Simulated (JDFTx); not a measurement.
# BN: geometry relaxation

System: BN (Imm2, 2 atoms in the cell).
Method: Kohn-Sham DFT of a periodic cell, PBEsol, PseudoDojo-SR-PBEsol-0.4.1-standard, no spin polarisation (JDFTx 1.7.0 (patched build)).

The structure derives from a Materials Project entry. It belongs to a series of runs on one base structure; here: relaxed cell strained by -0.01 in Voigt component 4.

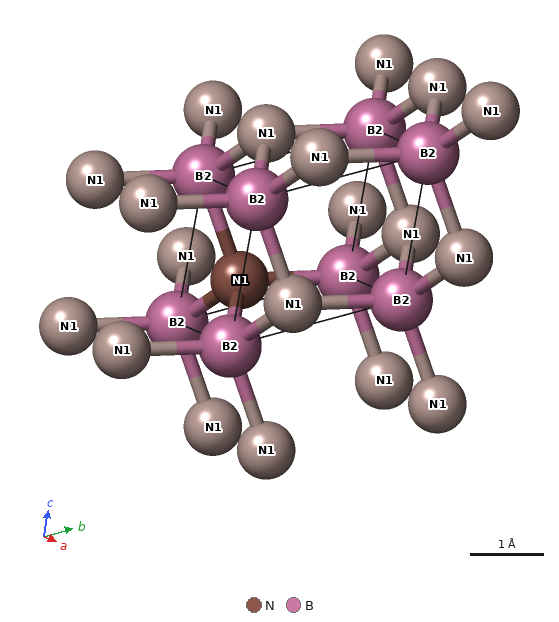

Fig. 1: The structure as given in the input (ball-and-stick view of the cell of the calculation, seen slightly off an axis; neighbours outside the cell are drawn fainter; atoms are numbered from 1 in the order of the input). Near neighbours in the crystal (not all of them lie inside the picture): N has 4 B at 1.56 to 1.57 Å; B has 4 N at 1.56 to 1.57 Å.

**Input**
```
lattice \
    0.0000000000     3.4085399991     3.4085399991 \
    3.3914972992    -0.0170426999     3.4085399991 \
    3.3914972992     3.4085399991    -0.0170426999
coords-type Lattice
ion N      0.2499999900     0.2499999900     0.2499999900 1
ion B      0.0000000000     0.0000000000     0.0000000000 1

ion-species pseudo/N.upf
ion-species pseudo/B.upf
elec-cutoff 42 336
elec-ex-corr gga-PBEsol
kpoint-folding 13 13 13
elec-smearing Fermi 0.0018374661
elec-n-bands 9
electronic-SCF nIterations 100 energyDiffThreshold 1e-10
electronic-minimize nIterations 30 energyDiffThreshold 1e-7
forces-output-coords Cartesian
ionic-minimize nIterations 20 energyDiffThreshold 1e-8 knormThreshold 2e-5

dump-name run.$VAR
dump End Ecomponents EigStats BandEigs Kpoints Forces Stress ElecDensity Dtot KEdensity
```

Run on 1 thread of Intel Xeon (Sapphire Rapids), 16 GiB of memory available, shared host.

Launched with:
```bash
jdftx -c 1 -i BN.in -o BN.out
```

**The program's output**
```
*************** JDFTx 1.7.0 (patched build) ***************

Input parsed successfully to the following command list (including defaults):
[... the input with its defaults ...]

---------- Setting up symmetries ----------

Found 8 point-group symmetries of the bravais lattice
Found 4 space-group symmetries with basis
Applied RMS atom displacement 4.7963e-08 bohrs to make symmetries exact.

---------- Initializing the Grid ----------
R =
[            0      3.40854      3.40854  ]
[       3.3915   -0.0170427      3.40854  ]
[       3.3915      3.40854   -0.0170427  ]
unit cell volume = 79.1998
G =
[  -0.921683   0.926314   0.926314  ]
[   0.921683  -0.917097   0.917097  ]
[   0.921683   0.917097  -0.917097  ]
Minimum fftbox size, Smin = [  40  40  40  ]
Chosen fftbox size, S = [  40  40  40  ]

---------- Initializing tighter grid for wavefunction operations ----------
R =
[            0      3.40854      3.40854  ]
[       3.3915   -0.0170427      3.40854  ]
[       3.3915      3.40854   -0.0170427  ]
unit cell volume = 79.1998
G =
[  -0.921683   0.926314   0.926314  ]
[   0.921683  -0.917097   0.917097  ]
[   0.921683   0.917097  -0.917097  ]
Minimum fftbox size, Smin = [  28  32  32  ]
Chosen fftbox size, S = [  32  32  32  ]

---------- Exchange Correlation functional ----------
Initalized PBEsol GGA exchange.
Initalized PBEsol GGA correlation.

---------- Setting up pseudopotentials ----------
Width of ionic core gaussian charges (only for fluid interactions / plotting) set to 0

Reading pseudopotential file 'pseudo/N.upf':
  'N' pseudopotential, 'PBESOL' functional
  Generated using ONCVPSP code by D. R. Hamann
  5 valence electrons, 2 orbitals, 4 projectors, 1001 radial grid points, with lMax = 1
    2S    l: 0   occupation:  2.0   eigenvalue: -0.678237
    2P    l: 1   occupation:  3.0   eigenvalue: -0.258576
  Core radius for overlap checks: 1.31 bohrs.

Reading pseudopotential file 'pseudo/B.upf':
  'B' pseudopotential, 'PBESOL' functional
  Generated using ONCVPSP code by D. R. Hamann
  3 valence electrons, 2 orbitals, 4 projectors, 1001 radial grid points, with lMax = 1
    2S    l: 0   occupation:  2.0   eigenvalue: -0.344017
    2P    l: 1   occupation:  1.0   eigenvalue: -0.130657
  Core radius for overlap checks: 1.18 bohrs.

Initialized 2 species with 2 total atoms.

Folded 1 k-points by 13x13x13 to 2197 k-points.

---------- Setting up k-points, bands, fillings ----------
Adding inversion symmetry to k-mesh for non-inversion-symmetric unit cell.
Reduced to 343 k-points under symmetry.
Computing the number of bands and number of electrons
Calculating initial fillings.
nElectrons:   8.000000   nBands: 9   nStates: 343

----- Setting up reduced wavefunction bases (one per k-point) -----
average nbasis = 1029.635 , ideal nbasis = 1029.656

---------- Setting up ewald sum ----------
Optimum gaussian width for ewald sums = 1.547659 bohr.
Real space sum over 1331 unit cells with max indices [  5  5  5  ]
Reciprocal space sum over 2197 terms with max indices [  6  6  6  ]

---------- Allocating electronic variables ----------
Initializing wave functions:  linear combination of atomic orbitals
Note: number of bands (9) exceeds available atomic orbitals (8)
N pseudo-atom occupations:   s ( 2 )  p ( 3 )
B pseudo-atom occupations:   s ( 2 )  p ( 1 )
	FillingsUpdate:  mu: +0.524515506  nElectrons: 8.000000
LCAOMinimize: Iter:   0  F: -12.8178227246074439  |grad|_K:  2.216e-03  alpha:  1.000e+00
	FillingsUpdate:  mu: +0.466465544  nElectrons: 8.000000
LCAOMinimize: Iter:   1  F: -12.8472985969512727  |grad|_K:  1.220e-04  alpha:  4.084e-01  linmin: -4.539e-01  cgtest:  6.776e-01
LCAOMinimize: Encountered beta<0, resetting CG.
[... 6 lines of inner loops ...]
LCAOMinimize: Iter:   4  F: -12.8474580524345559  |grad|_K:  2.528e-07  alpha:  5.164e-01  linmin:  2.708e-05  cgtest: -6.986e-05
	FillingsUpdate:  mu: +0.463660283  nElectrons: 8.000000
LCAOMinimize: Iter:   5  F: -12.8474580531160640  |grad|_K:  1.514e-08  alpha:  7.673e-01  linmin: -1.579e-04  cgtest:  9.923e-04
LCAOMinimize: Converged (|Delta F|<1.000000e-06 for 2 iters).

-------- Electronic minimization -----------
Will mix electronic density at each iteration.
	FillingsUpdate:  mu: +0.463660283  nElectrons: 8.000000
	FillingsUpdate:  mu: +0.452345977  nElectrons: 8.000000
SCF: Cycle:  0   F: -12.894830721504173   dF: -4.737e-02   |Residual|: 4.865e-02   |deigs|: 2.243e-01
	FillingsUpdate:  mu: +0.454557125  nElectrons: 8.000000
SCF: Cycle:  1   F: -12.895179351827833   dF: -3.486e-04   |Residual|: 2.451e-02   |deigs|: 1.046e-02
	FillingsUpdate:  mu: +0.458734741  nElectrons: 8.000000
SCF: Cycle:  2   F: -12.895243486736751   dF: -6.413e-05   |Residual|: 2.016e-03   |deigs|: 3.959e-03
	FillingsUpdate:  mu: +0.459029944  nElectrons: 8.000000
SCF: Cycle:  3   F: -12.895244038358930   dF: -5.516e-07   |Residual|: 9.935e-04   |deigs|: 3.836e-04
	FillingsUpdate:  mu: +0.459076926  nElectrons: 8.000000
SCF: Cycle:  4   F: -12.895244155020938   dF: -1.167e-07   |Residual|: 7.455e-05   |deigs|: 2.626e-04
	FillingsUpdate:  mu: +0.459088158  nElectrons: 8.000000
SCF: Cycle:  5   F: -12.895244166669274   dF: -1.165e-08   |Residual|: 2.816e-05   |deigs|: 6.392e-05
	FillingsUpdate:  mu: +0.459088249  nElectrons: 8.000000
SCF: Cycle:  6   F: -12.895244169588569   dF: -2.919e-09   |Residual|: 5.424e-06   |deigs|: 6.940e-05
	FillingsUpdate:  mu: +0.459088456  nElectrons: 8.000000
SCF: Cycle:  7   F: -12.895244170171672   dF: -5.831e-10   |Residual|: 3.113e-06   |deigs|: 6.405e-05
	FillingsUpdate:  mu: +0.459088184  nElectrons: 8.000000
SCF: Cycle:  8   F: -12.895244170330391   dF: -1.587e-10   |Residual|: 1.121e-06   |deigs|: 7.308e-05
	FillingsUpdate:  mu: +0.459088074  nElectrons: 8.000000
SCF: Cycle:  9   F: -12.895244170359648   dF: -2.926e-11   |Residual|: 8.484e-07   |deigs|: 4.811e-05
	FillingsUpdate:  mu: +0.459087948  nElectrons: 8.000000
SCF: Cycle: 10   F: -12.895244170368576   dF: -8.928e-12   |Residual|: 2.093e-07   |deigs|: 4.102e-05
SCF: Converged (|Delta E|<1.000000e-10 for 2 iters).

Setting wave functions to eigenvectors of Hamiltonian

# Stress tensor in Cartesian coordinates [Eh/a0^3]:
[ -3.58937e-07            0            0  ]
[            0 -1.99479e-06 -0.000157489  ]
[            0 -0.000157489 -1.99479e-06  ]

# Ionic positions in lattice coordinates:
ion N   0.250000000000000   0.249999990000000   0.249999990000000 1
ion B  -0.000000010000000   0.000000000000000   0.000000000000000 1

# Forces in Cartesian coordinates:
force N   0.000507854083707   0.000000000000000  -0.000000000000000 1
force B  -0.000507247972876  -0.000000000000000   0.000000000000000 1

# Energy components:
   Eewald =      -13.1978551510526305
       EH =        1.7609876728537446
     Eloc =       -5.9133871106579594
      Enl =       -1.0791355638012363
      Exc =       -4.3383209622694103
 Exc_core =        0.4768941526322261
       KE =        9.3955727919266927
-------------------------------------
     Etot =      -12.8952441703685743
       TS =        0.0000000000000022
-------------------------------------
        F =      -12.8952441703685761

IonicMinimize: Iter:   0  F: -12.895244170368576  |grad|_K:  2.930e-04

#--- Lowdin population analysis ---
# oxidation-state N -0.316
# oxidation-state B +0.341

-------- Electronic minimization -----------
Will mix electronic density at each iteration.
	FillingsUpdate:  mu: +0.459087948  nElectrons: 8.000000
	FillingsUpdate:  mu: +0.459148226  nElectrons: 8.000000
SCF: Cycle:  0   F: -12.895244536484284   dF: -1.591e-07   |Residual|: 9.861e-05   |deigs|: 3.977e-05
	FillingsUpdate:  mu: +0.459144985  nElectrons: 8.000000
SCF: Cycle:  1   F: -12.895244552360673   dF: -1.588e-08   |Residual|: 5.739e-05   |deigs|: 3.051e-05
	FillingsUpdate:  mu: +0.459142023  nElectrons: 8.000000
SCF: Cycle:  2   F: -12.895244554478575   dF: -2.118e-09   |Residual|: 8.662e-06   |deigs|: 3.013e-05
	FillingsUpdate:  mu: +0.459142095  nElectrons: 8.000000
SCF: Cycle:  3   F: -12.895244554664083   dF: -1.855e-10   |Residual|: 4.853e-06   |deigs|: 2.808e-05
	FillingsUpdate:  mu: +0.459141961  nElectrons: 8.000000
SCF: Cycle:  4   F: -12.895244554701318   dF: -3.723e-11   |Residual|: 4.932e-07   |deigs|: 1.137e-04
	FillingsUpdate:  mu: +0.459141952  nElectrons: 8.000000
SCF: Cycle:  5   F: -12.895244554707824   dF: -6.507e-12   |Residual|: 2.913e-07   |deigs|: 7.117e-05
SCF: Converged (|Delta E|<1.000000e-10 for 2 iters).

Setting wave functions to eigenvectors of Hamiltonian

# Stress tensor in Cartesian coordinates [Eh/a0^3]:
[ -2.21178e-07            0            0  ]
[            0 -1.87447e-06 -0.000156838  ]
[            0 -0.000156838 -1.87447e-06  ]

# Ionic positions in lattice coordinates:
ion N   0.249925547150917   0.250074442849083   0.250074442849083 1
ion B   0.000074442849083  -0.000074452849083  -0.000074452849083 1

# Forces in Cartesian coordinates:
force N   0.000250617200097  -0.000000000000000   0.000000000000000 1
force B  -0.000247614922260  -0.000000000000000   0.000000000000000 1

# Energy components:
   Eewald =      -13.1978876968637966
       EH =        1.7609683878153302
     Eloc =       -5.9133237985924287
      Enl =       -1.0791320836739577
      Exc =       -4.3383163555804281
 Exc_core =        0.4768941521759864
       KE =        9.3955528400114723
-------------------------------------
     Etot =      -12.8952445547078227
       TS =        0.0000000000000022
-------------------------------------
        F =      -12.8952445547078245

IonicMinimize: Iter:   1  F: -12.895244554707824  |grad|_K:  1.438e-04  alpha:  1.000e+00  linmin: -1.000e+00

#--- Lowdin population analysis ---
# oxidation-state N -0.316
# oxidation-state B +0.341

-------- Electronic minimization -----------
Will mix electronic density at each iteration.
	FillingsUpdate:  mu: +0.459141952  nElectrons: 8.000000
	FillingsUpdate:  mu: +0.459211638  nElectrons: 8.000000
SCF: Cycle:  0   F: -12.895244660580202   dF: -1.483e-07   |Residual|: 9.555e-05   |deigs|: 3.299e-05
	FillingsUpdate:  mu: +0.459208491  nElectrons: 8.000000
SCF: Cycle:  1   F: -12.895244675221578   dF: -1.464e-08   |Residual|: 5.505e-05   |deigs|: 2.263e-05
	FillingsUpdate:  mu: +0.459205628  nElectrons: 8.000000
SCF: Cycle:  2   F: -12.895244677176235   dF: -1.955e-09   |Residual|: 8.218e-06   |deigs|: 2.424e-05
	FillingsUpdate:  mu: +0.459205690  nElectrons: 8.000000
SCF: Cycle:  3   F: -12.895244677352027   dF: -1.758e-10   |Residual|: 4.547e-06   |deigs|: 2.194e-05
	FillingsUpdate:  mu: +0.459205571  nElectrons: 8.000000
SCF: Cycle:  4   F: -12.895244677387726   dF: -3.570e-11   |Residual|: 4.809e-07   |deigs|: 3.349e-05
	FillingsUpdate:  mu: +0.459205559  nElectrons: 8.000000
SCF: Cycle:  5   F: -12.895244677394077   dF: -6.350e-12   |Residual|: 2.783e-07   |deigs|: 2.631e-05
SCF: Converged (|Delta E|<1.000000e-10 for 2 iters).

Setting wave functions to eigenvectors of Hamiltonian

# Stress tensor in Cartesian coordinates [Eh/a0^3]:
[ -9.61748e-08            0            0  ]
[            0 -1.77036e-06 -0.000156212  ]
[            0 -0.000156212 -1.77036e-06  ]

# Ionic positions in lattice coordinates:
ion N   0.249853778996963   0.250146211003037   0.250146211003037 1
ion B   0.000146211003038  -0.000146221003038  -0.000146221003038 1

# Forces in Cartesian coordinates:
force N   0.000002061871543  -0.000000000000000   0.000000000000000 1
force B   0.000001135363478  -0.000000000000000   0.000000000000000 1

# Energy components:
   Eewald =      -13.1979182951021397
       EH =        1.7609502704390516
     Eloc =       -5.9132643540300212
      Enl =       -1.0791290339585877
      Exc =       -4.3383120440079637
 Exc_core =        0.4768941516315472
       KE =        9.3955346276340350
-------------------------------------
     Etot =      -12.8952446773940750
       TS =        0.0000000000000022
-------------------------------------
        F =      -12.8952446773940768

IonicMinimize: Iter:   2  F: -12.895244677394077  |grad|_K:  2.675e-07  alpha:  1.000e+00  linmin: -2.783e-01
IonicMinimize: Converged (|grad|_K<2.000000e-05).

#--- Lowdin population analysis ---
# oxidation-state N -0.316
# oxidation-state B +0.341

Dumping 'run.eigStats' ...
	eMin: -0.333881 at state 0 ( [ +0.000000 +0.000000 +0.000000 ] spin 0 )
	HOMO: +0.413783 at state 0 ( [ +0.000000 +0.000000 +0.000000 ] spin 0 )
	mu  : +0.459206
	LUMO: +0.575066 at state 47 ( [ +0.000000 +0.461538 +0.461538 ] spin 0 )
	eMax: +1.317308 at state 0 ( [ +0.000000 +0.000000 +0.000000 ] spin 0 )
	HOMO-LUMO gap: +0.161282
	Optical gap  : +0.319684 at state 0 ( [ +0.000000 +0.000000 +0.000000 ] spin 0 )
Done!
```

**Trajectory as extended XYZ (Å, eV, eV/Å), 3 frames, from step=0 to step=2**
```
2
Lattice="0.0000 1.7947 1.7947 1.8037 -0.0090 1.8037 1.8037 1.8037 -0.0090" Properties=species:S:1:pos:R:3:forces:R:3 step=0 energy=-350.89747
N     0.9019    0.8974    0.8974    0.0261   0.0000   0.0000
B     0.0000    0.0000    0.0000   -0.0261   0.0000   0.0000
2
Lattice="0.0000 1.7947 1.7947 1.8037 -0.0090 1.8037 1.8037 1.8037 -0.0090" Properties=species:S:1:pos:R:3:forces:R:3 step=1 energy=-350.89748
N     0.9021    0.8974    0.8974    0.0129   0.0000   0.0000
B    -0.0003    0.0000    0.0000   -0.0127   0.0000   0.0000
2
Lattice="0.0000 1.7947 1.7947 1.8037 -0.0090 1.8037 1.8037 1.8037 -0.0090" Properties=species:S:1:pos:R:3:forces:R:3 step=2 energy=-350.89748
N     0.9024    0.8974    0.8974    0.0001   0.0000   0.0000
B    -0.0005    0.0000    0.0000    0.0001   0.0000   0.0000
```

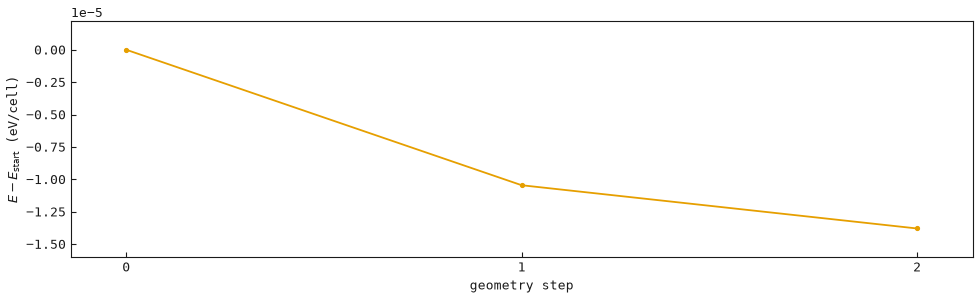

Fig. 2: Progress of the relaxation, step by step (steps are counted from 0). No atom moves by more than 0.005 Å. The cell stays as it was. The space group stays Imm2 (No. 44). The energy falls by next to nothing (0.0 meV per cell of the calculation) in 2 geometry steps. The largest force component goes from 0.026 to 0.00011 eV/Å.

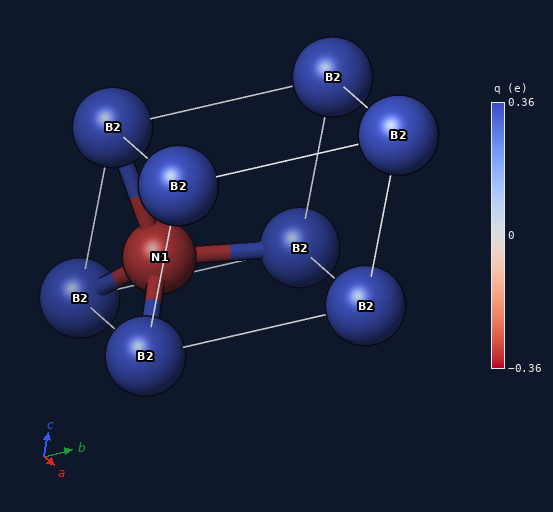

Fig. 3: Löwdin charges, as the colour of each atom (ball-and-stick view of the cell of the calculation, seen slightly off an axis; atoms are numbered from 1 in the order of the input). By element: N −0.32 and B +0.34 e.

**Key numbers**

```json
{"quantity": "outcome", "value": "converged"}
{"quantity": "space group (tolerance 0.01 Å)", "value": "Imm2 (44)"}
{"quantity": "electrons treated", "value": "8"}
{"quantity": "free energy", "value": "−350.8975 eV"}
{"quantity": "gap on the k-point mesh", "value": "4.39 eV"}
{"quantity": "pressure", "value": "0.04 GPa"}
{"quantity": "final volume", "value": "11.74 Å³"}
{"quantity": "largest force (length of the vector) at the end", "value": "under 0.001 eV/Å"}
{"quantity": "final cell", "value": "a = 2.538 Å, b = 2.551 Å, c = 2.551 Å, α = 60.33°, β = 60.17°, γ = 60.17°"}
{"quantity": "wall time", "value": "2.3 min"}
{"quantity": "peak memory", "value": "0.18 GiB"}
```
